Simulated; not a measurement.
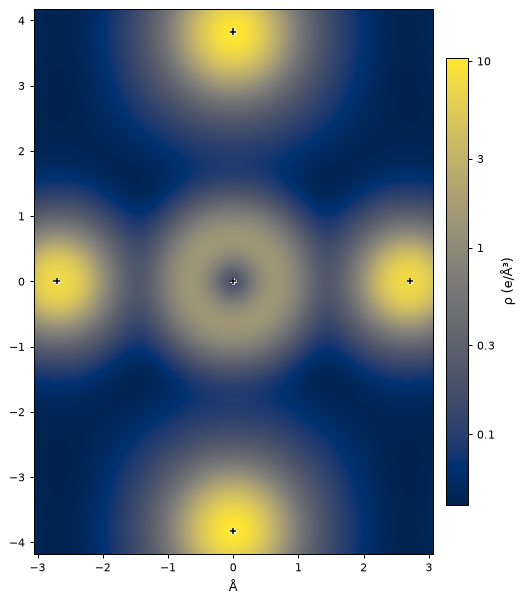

The valence pseudo-density on a plane through atoms (crosses mark nuclei in the plane).

Computed with DFT PBEsol, scalar-relativistic, plane waves, PAW.

Candidates:
A. ZrOs, a = 3.25 Å, b = 3.25 Å, c = 3.21 Å, α = 90.00°, β = 90.00°, γ = 90.00°. Space group P4/mmm; changed on purpose from its base cell (strain along c alone, the other axes held, atoms relaxed: -1.0 %); computed pressure about 2 GPa in this cell; computed without spin polarisation.
B. Ba3PbO, a = 5.42 Å, b = 5.42 Å, c = 5.42 Å, α = 90.00°, β = 90.00°, γ = 90.00°. Space group Pm-3m.

Which candidate gave the map?

Candidate B: Ba3PbO on the (101) plane of the conventional cell, which holds Ba, Pb and O. Ba–O (2.71 Å): ρ at the midpoint is about 0.26 e/Å³. Ba–Pb (3.83 Å): ρ is about 0.09 e/Å³ halfway.

Wall time of the runs: PBEsol single point (2 atoms), 16 s; PBEsol cell relaxation (5 atoms), 75 s. They ran on one thread of Arm Neoverse V1. The times give a sense of scale, and aren't a controlled comparison. The hosts were shared, and the program was a development build.
